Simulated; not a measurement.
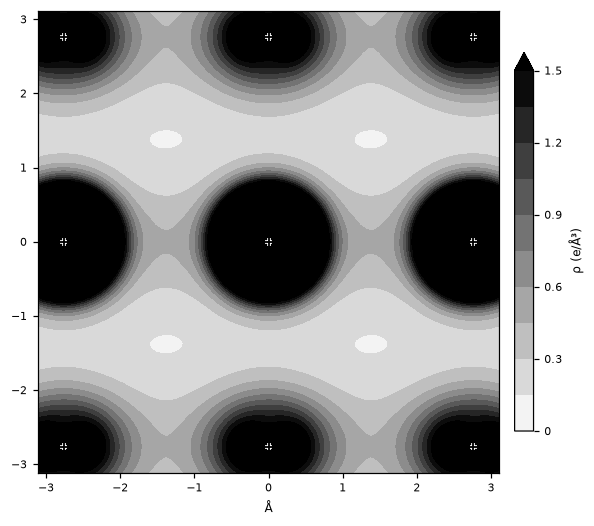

The valence charge density (pseudo) on a plane through atoms (crosses mark nuclei in the plane).

Computed with DFT PBEsol, scalar-relativistic, plane waves, PAW.

Candidates:
A. ZnAu, a = 2.91 Å, b = 2.91 Å, c = 3.15 Å, α = 90.00°, β = 90.00°, γ = 90.00°. Space group P4/mmm; changed on purpose from its base cell (strain -0.0750 x Voigt [1, 1, 0, 0, 0, 0], atoms carried along); computed pressure about 29 GPa in this cell; computed without spin polarisation.
B. WC, a = 2.76 Å, b = 2.76 Å, c = 5.52 Å, α = 90.00°, β = 90.00°, γ = 90.00°. Space group I4/mmm; a cell that goes back to a database of computed crystals (as listed there, or changed since), not necessarily the ambient phase; computed pressure about 67 GPa in this cell.

Q: Which candidate gave the map?

A: Candidate B: WC on the (100) plane of the conventional cell, which holds W and C. W–W (2.76 Å): the density is about 0.46 e/Å³ at the midpoint.

Time and hardware: of two timed runs behind this (PBEsol single point; inputs of 2 atoms), the shorter took 15 s of wall time and the longer 16 s, on one thread of Arm Neoverse V1. The hosts were shared, and the program was a development build.
